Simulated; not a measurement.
Start from this file.

```
Al
1.0
     2.85786    0.00000    0.00000
    -1.42893    2.47498    0.00000
     0.00000    0.00000   24.33372
Al
5
Direct
  0.66667 0.33333 0.30662
  0.33333 0.66667 0.40390
  0.00000 0.00000 0.50000
  0.66667 0.33333 0.59610
  0.33333 0.66667 0.69338
```

Question: Describe what this structure looks like.

Answer: The element is aluminium. The cell holds five atoms. Al takes three kinds of site: 2d with nine Al at 2.86 to 2.89 Å; 2d with twelve Al in a cuboctahedral arrangement at 2.86 to 2.89 Å; 1b with twelve Al in a cuboctahedral arrangement at 2.86 Å. The contacts within bonding distance build Al layers parallel to (001).

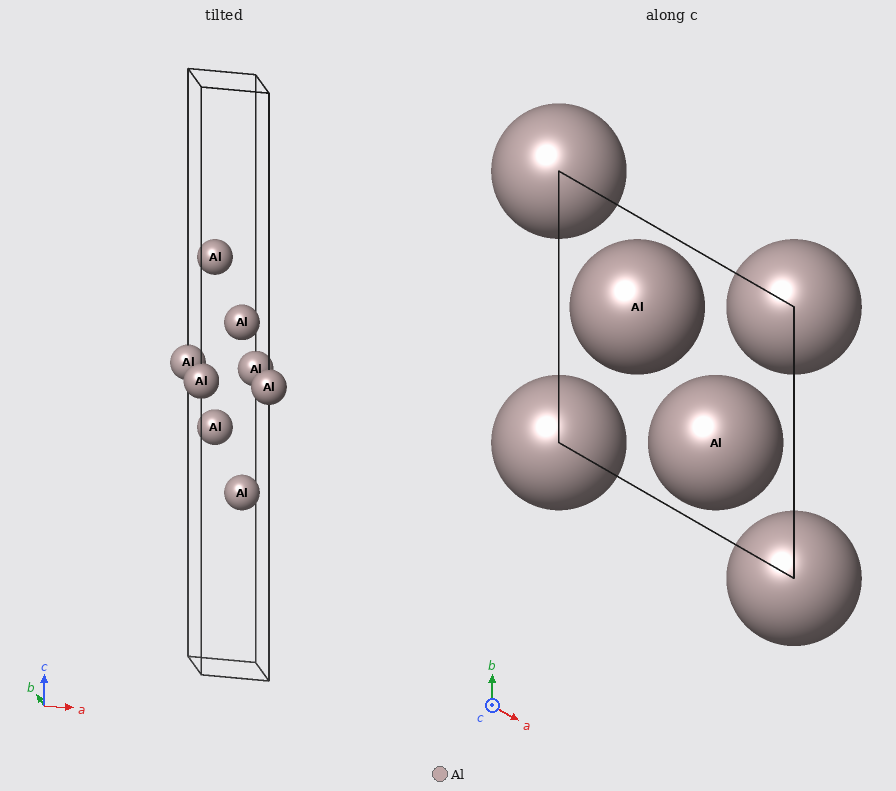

Shown here is a spheres-only view of the crystal, taken slightly off an axis and along the c axis. The frame is the simulation cell; atoms at its boundary are shown with their periodic copies. Colours: aluminium light grey.

The model was built from a structure based on an entry of the Materials Project, from which, or from its relaxed cell, a slab was cut. The atoms were relaxed in a fixed cell with the program, DFT PBE, scalar-relativistic, plane waves, PAW.

The PBE relaxation behind this (5 atoms in its input) took 5.3 s of wall time on 4 threads of Arm Neoverse V2, with a peak memory of 0.39 GiB. Command: `dft run input.yaml --threads 4 --pin off --max-ram 8192MiB --backend cpu --events-out ev --progress --plain --runs-dir out`. The host was shared, so the time is rough. The program was a development build.
